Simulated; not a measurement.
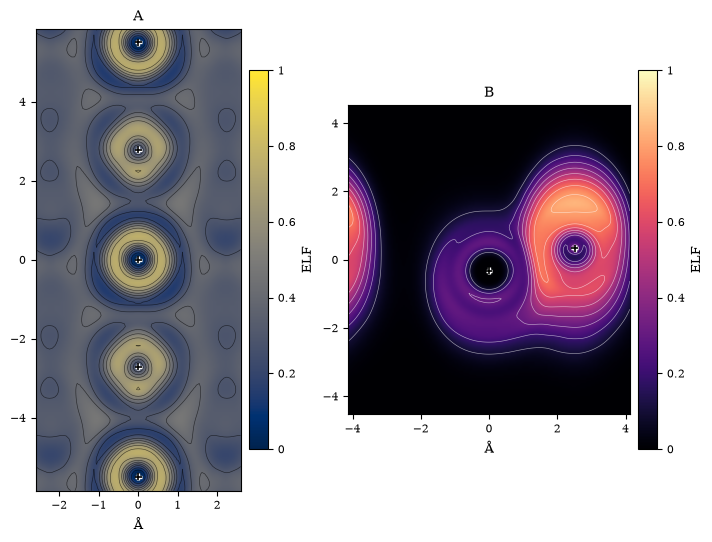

The electron localisation function of 2 systems, each on a plane through atoms (crosses mark nuclei in the plane).

These are results of DFT PBE, scalar-relativistic, plane waves, PAW, not measurements.

System 1: InAs (slab), the (110) plane of the calculation cell, a cut from vacuum to vacuum. 

```
CELL_PARAMETERS angstrom
4.35975 0.00000 0.00000
-2.17988 3.77566 0.00000
0.00000 0.00000 24.87950
ATOMIC_POSITIONS crystal
In 0.33333 0.66667 0.35929
As 0.66667 0.33333 0.38589
```

System 2: TaRu (interface cell), the (001) plane of the calculation cell. Computed pressure about −2 GPa in this cell; computed without spin polarisation.

Question: Which map belongs to which system?

Answer: Panel A is system 2, TaRu: the plane holds Ta and Ru. Panel B is system 1, InAs: the plane holds In and As. In–As (2.60 Å): the ELF is about 0.55 at the midpoint.

Of two timed runs behind this (PBE cell relaxation; inputs of 2 to 24 atoms), the shorter took 2.2 s of wall time and the longer 46 min, on 4 threads of AMD EPYC (Zen 3) or AMD EPYC 9R45 (Zen 5). The hosts were shared, and the program was a development build.
